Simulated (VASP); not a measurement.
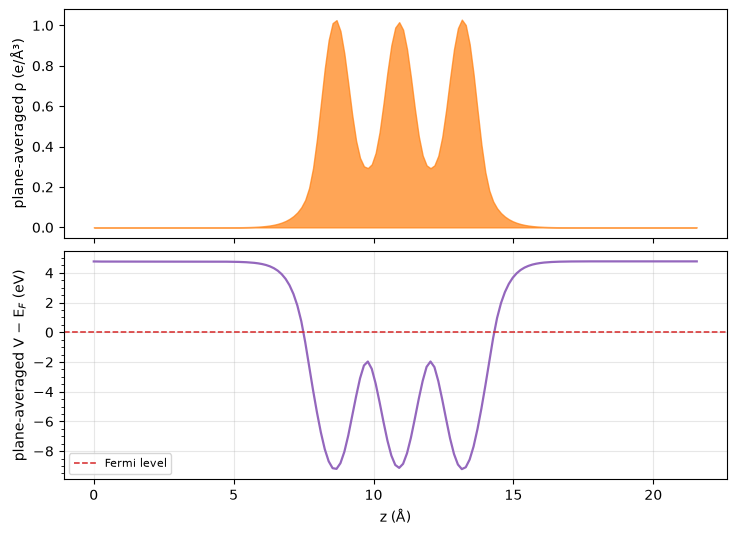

Figure 1: Ta (slab). Plane average of the electrostatic potential energy of an electron and of the valence pseudo-density across the slab.

Theory: Kohn-Sham DFT of a periodic cell, PBE, VASP PAW PBE potentials, recommended (VASP 6.6.1).

In a PAW calculation such maps are meaningful between the atoms, not at the nuclei.

```cif
data_structure
_symmetry_space_group_name_H-M 'P 1'
_symmetry_Int_Tables_number 1
_cell_length_a 5.7483
_cell_length_b 5.7483
_cell_length_c 21.6935
_cell_angle_alpha 90.000
_cell_angle_beta 90.000
_cell_angle_gamma 109.471
_cell_volume 675.82
loop_
_atom_site_label
_atom_site_type_symbol
_atom_site_fract_x
_atom_site_fract_y
_atom_site_fract_z
_atom_site_occupancy
Ta1 Ta 0.25000 0.25000 0.39182 1
Ta2 Ta 0.25000 0.75000 0.39182 1
Ta3 Ta 0.75000 0.25000 0.39182 1
Ta4 Ta 0.75000 0.75000 0.39182 1
Ta5 Ta 0.50000 0.50000 0.49624 1
Ta6 Ta 0.50000 0.00000 0.49624 1
Ta7 Ta 0.00000 0.50000 0.49624 1
Ta8 Ta 0.00000 0.00000 0.49624 1
Ta9 Ta 0.75000 0.75000 0.60064 1
Ta10 Ta 0.75000 0.25000 0.60064 1
Ta11 Ta 0.25000 0.75000 0.60064 1
Ta12 Ta 0.25000 0.25000 0.60064 1
```

> How far above the Fermi level of the calculation is the vacuum level?

4.8 eV.

> What are the slab's thickness and the vacuum gap?

The outermost nuclei are 4.5 Å apart, in 3 atomic planes; the rest of the cell's height, 17.2 Å, is vacuum.

Cost: the PBE single point behind this (12 atoms in its input) took 18 min on one MPI rank of Intel Xeon 6975P-C (Granite Rapids). Command: `mpirun -np 1 vasp_std > vasp.out`. The host was shared with other jobs.
